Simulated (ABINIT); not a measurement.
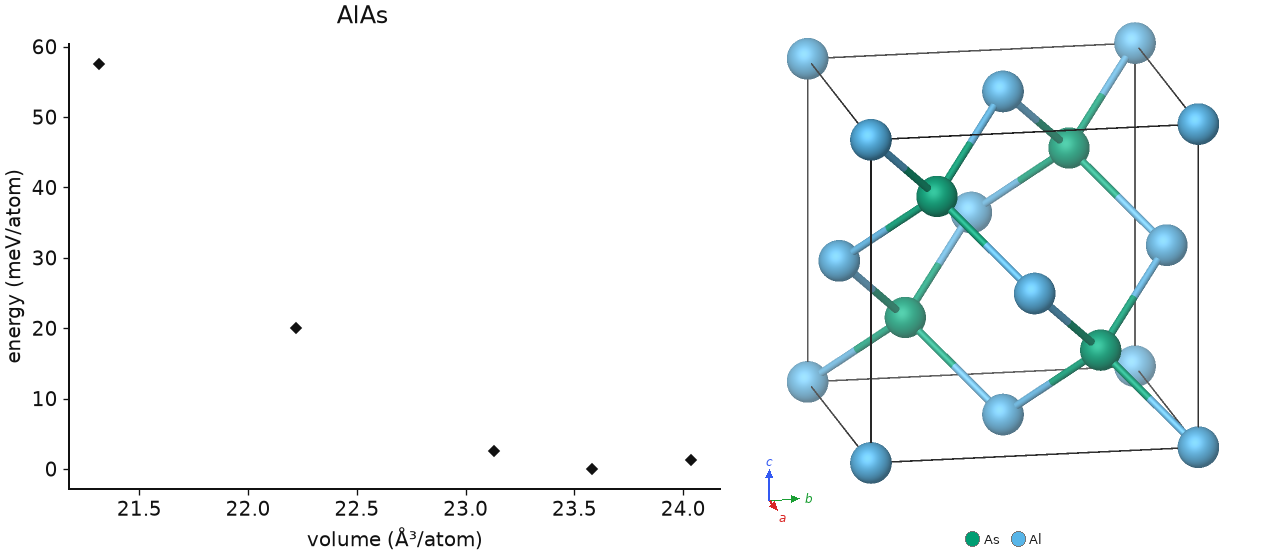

The picture above shows the energy against volume for AlAs, space group F-43m (No. 216). The conventional cell is drawn beside the plot.

Cell as given: a = 4.003 Å, b = 4.003 Å, c = 4.003 Å, α = 60.00°, β = 60.00°, γ = 60.00°; 2 atoms.

Method: plane-wave DFT, no spin polarisation; energies at scaled volumes of the given cell, shape and fractions fixed, counted from the fit's minimum, third-order Birch-Murnaghan fit (ABINIT 10.8.3). Level: BP86.

```csv
setting,value
k mesh,8×8×8
occupations,Fermi–Dirac
smearing width,0.05 eV
potentials,JTH PAW PBE v2.0 sp
wave cutoff,544.2 eV
program settings,ecut fine grid 1088.46 eV
```

The points at volume 21.77 Å³/atom and 22.67 Å³/atom are left out of the plot. What values does the calculation give there?

```
volume (Å³/atom)  energy (meV/atom)
           21.77              36.03
           22.67               9.03
```

Note: pressures at fixed basis lie under the slope of the energies.

Cost: the BP86 equation of state behind this (2 atoms in its input) took 80 s of wall time on one thread of Intel Xeon Platinum 8259CL (Skylake/Cascade Lake). Launch command: `abinit run.abi > log 2>&1`. The host was shared with other jobs, which can slow a run.
